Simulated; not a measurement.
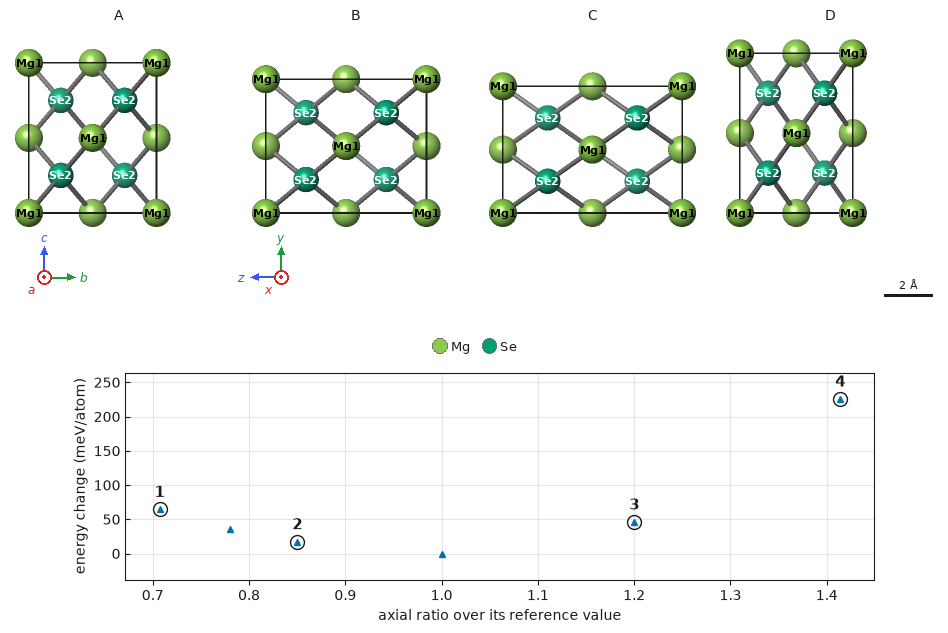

Energy scan for crystalline MgSe (F-43m), in which the ratio of the cell's length along z to its lengths across, counted as 1 for the reference, is changed at fixed volume (a tetragonal or Bain path), with the atoms kept at their fractional coordinates. x, y and z are the Cartesian axes of the input. The frames are shuffled; the numbered points of the plot belong to them. Style: ball-and-stick. Shown: the conventional cell (4 times the calculation's cell), along the a axis. Lengths and directions refer to the drawn axes.

Theory: DFT PBE, scalar-relativistic, plane waves, PAW. Settings: plane-wave cutoff 420 eV; k-point mesh 8 × 8 × 8; occupations gaussian; smearing width 0.05 eV; no spin polarisation. Energies (free energies at the smearing named) are counted from the cell as listed in its source, which wasn't relaxed.

> Which frame belongs to which numbered point?

Point 1 is frame D (the relative ratio 0.707, 64.5 meV/atom); 2 is frame A (the relative ratio 0.85, 17.3 meV/atom); 3 is frame B (the relative ratio 1.20, 46.1 meV/atom); 4 is frame C (the relative ratio 1.414, 225.7 meV/atom). The lowest computed point lies at the relative ratio 1.00 (0.0 meV/atom). At the ends of the scan the energy is 64.5 meV/atom (0.707) and 225.7 meV/atom (1.414). The unrelaxed reference is under a pressure of 1.4 GPa. The distortion takes the space group from F-43m to I-4m2. At the relative ratio 1.414 the cell of the drawing goes a 5.938 → 5.290 Å, b 5.938 → 7.480 Å, c 5.938 → 5.290 Å.

Timing: 6 of the runs behind this (PBE single point; inputs of 2 atoms) needed 2.2 to 4.5 s of wall time each (median 3.8 s), on one thread (processor not recorded). The program was a development build.
